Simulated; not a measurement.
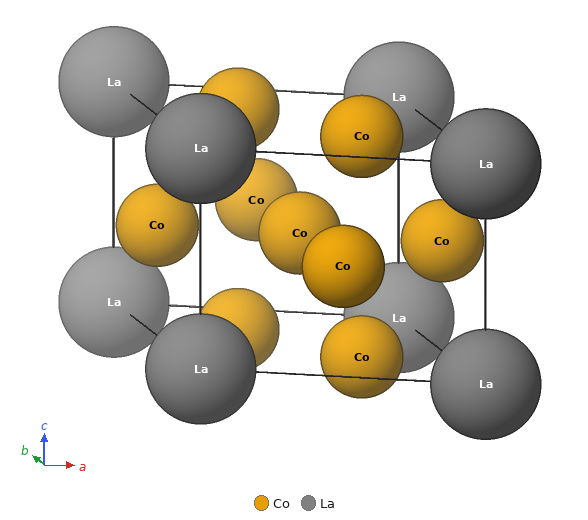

The crystal in a spheres-only representation, seen slightly off an axis. Thin lines show the simulation cell, with boundary atoms drawn in all their periodic places.

```
CELL_PARAMETERS angstrom
5.09342 0.00000 0.00000
-2.54671 4.41103 0.00000
0.00000 0.00000 3.95789
ATOMIC_POSITIONS crystal
Co 0.33330 0.66670 0.00000
Co 0.66660 0.33330 0.00000
La 0.00000 0.00000 0.00000
Co 0.50000 0.00000 0.50000
Co 0.50000 0.50000 0.50000
Co 0.00000 0.50000 0.50000
```

Run with an electronic-structure code, DFT, PAW plane waves, r2SCAN and these settings: an energy cutoff of 500 eV, k-grid 8×8×9, Fermi-Dirac smearing of 0.1 eV, no spin polarisation (a spin-restricted run, not always the ground state). The pressure of the cell is -12 GPa.

How are the electrons shared out in a Bader analysis?

Answer. La +1.44 e; Co -0.31 to -0.26 e.

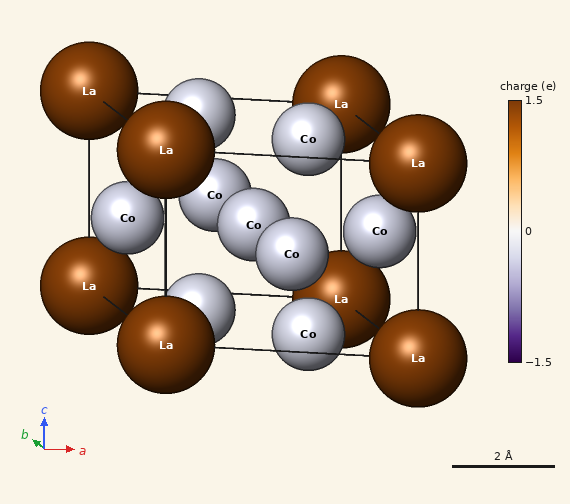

The atoms coloured by those charges.

Note that this is a structure as deposited in the Crystallography Open Database, scaled to 99.1 % of the listed volume, and that it hasn't been relaxed. An electronic-structure calculation with the program was run on it.

At this level of theory the cell isn't at rest (stretched, at -12 GPa), so its distances can differ from those at equilibrium, the more so the softer the solid.

Run time: the run behind this (6 atoms in its input) took 83 s on one thread (processor not recorded). The program was a development build.
